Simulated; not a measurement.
```
Mo S
1.0
     3.05767    0.00000    0.00000
    -1.52883    2.64802    0.00000
     0.00000    0.00000   15.16801
Mo S
2 4
Direct
  0.66667 0.33333 0.25000
  0.33333 0.66667 0.75000
  0.66667 0.33333 0.64402
  0.33333 0.66667 0.35598
  0.66667 0.33333 0.85598
  0.33333 0.66667 0.14402
```

Space group P6₃/mmc; a structure from a database of computed crystals, not necessarily the ambient phase; changed on purpose from its base cell (biaxial strain in the a-b plane, c and atoms relaxed: -4.0 %); computed pressure about 7 GPa in this cell; computed without spin polarisation.

The calculation used DFT PBE, scalar-relativistic, plane waves, PAW.

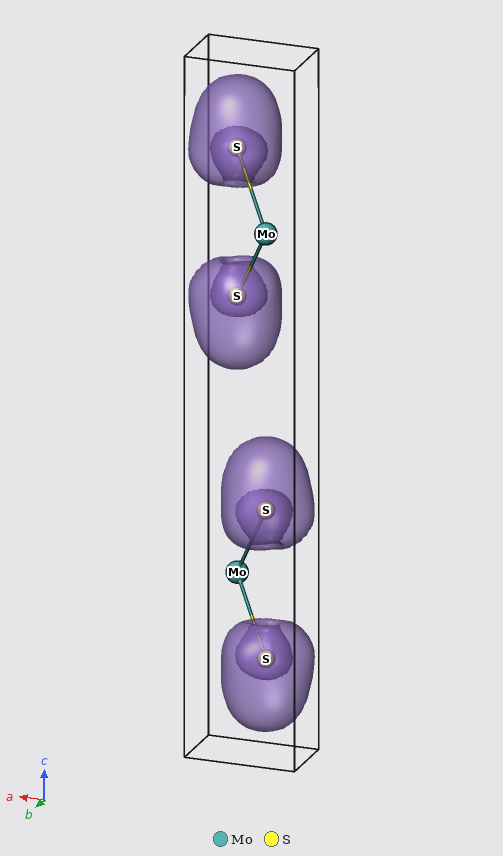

MoS$_{2}$. Isosurface of the electron localisation function at 0.75 (purple), seen at an oblique angle. Core shells and regions of very low density are left out. Sticks mark near contacts.

In a PAW calculation such maps are meaningful between the atoms, not at the nuclei.

Where are the electrons localised?

At this value the surface marks out four regions wrapped around S (the valence shell of each), counted in one cell of 6 atoms. Regions shared between cells count once. Profiles from the grid: Mo–S (2.39 Å): the ELF peaks at about 0.85 in the valence shell of S, 0.8 Å from its nucleus, and is about 0.45 at the midpoint.

Metal or insulator at this level of theory?

It is gapped, with a Kohn–Sham gap of 1.6 eV on the k-point mesh, an upper bound to the gap of this method.

Cost: the PBE cell relaxation behind this (6 atoms in its input) took 44 s (wall time) on one thread of Intel Xeon Platinum 8259CL (Skylake/Cascade Lake), with a peak memory of 0.49 GiB. The command was `dft run input.yaml --threads 1 --pin off --max-ram 2560MiB --backend cpu --events-out ev --progress --plain --runs-dir out`. The host was shared, so the time is rough. The program was a development build.
